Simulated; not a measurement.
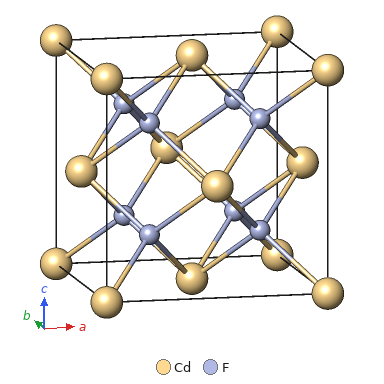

System: CdF₂, space group Fm-3m (No. 225). The picture shows the conventional cell.

Input file:
```
crystal:
  lattice:
    - [0.0, 2.7188128301, 2.7188128301]
    - [2.7188128301, 0.0, 2.7188128301]
    - [2.7188128301, 2.7188128301, 0.0]
  atoms:
    - { symbol: Cd, position: [0.0, 0.0, 0.0] }
    - { symbol: F, position: [0.25, 0.25, 0.25] }
    - { symbol: F, position: [0.75, 0.75, 0.75] }
basis:
  ecutwfc: 420
kpoints:
  mp_grid: { grid: [8, 8, 8] }
hamiltonian:
  xc: pbesol
scf:
  occupations: { method: fixed }
output:
  eigenvalues: true
phonons:
  method: dfpt
  dielectric: true
  rigid_motions: translations
  eigenvectors: true
```

Run as:
```bash
dft run input.yaml --threads 1 --pin off --max-ram 1228MiB --backend cpu --events-out ev --progress --plain --runs-dir out
```

Method: optical phonons of an insulator on the approach to the zone centre along x, y and z with the field of polar modes, imaginary frequencies are negative; plane waves with PAW datasets. Level: PBEsol, no spin polarisation.

```
    setting   value
wave cutoff  420 eV
     k mesh   8×8×8
occupations   fixed
   pressure  -3 GPa
```

What does the calculation give for the polar optical modes, transverse and longitudinal, approaching the zone centre along x?

The transverse (TO, twofold) lines lie at 195.2 and the longitudinal (LO) ones at 358.9 cm⁻¹, the same along x, y and z by the cubic symmetry.

```tsv
at	frequency (cm⁻¹)	degeneracy	dipole strength ((D/Å)²/amu)
x	195.2	2	9.98
x	285.0	3	0
x	358.9	1	4.99
```

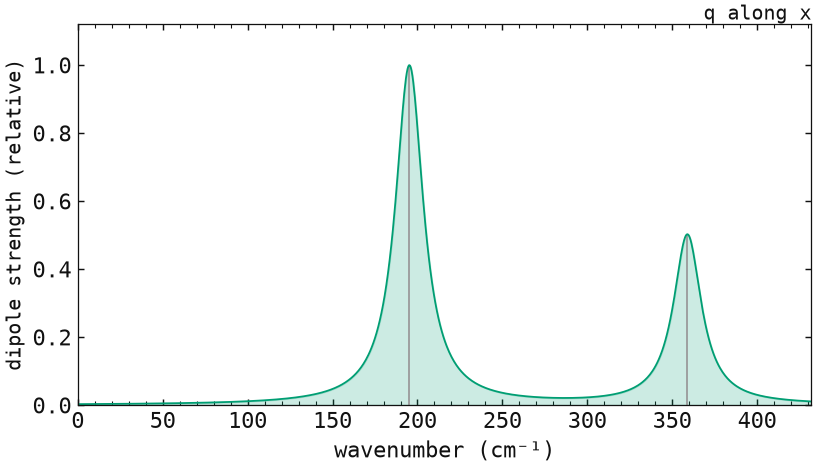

Lines are broadened by Lorentzians of 20 cm⁻¹ full width; the spectrum is scaled to its strongest line.

The PBEsol phonon run behind this needed 79 s (wall time) on one thread of Arm Neoverse N1, with a peak memory of 0.6 GiB. The host was shared with other jobs. The program was a development build.
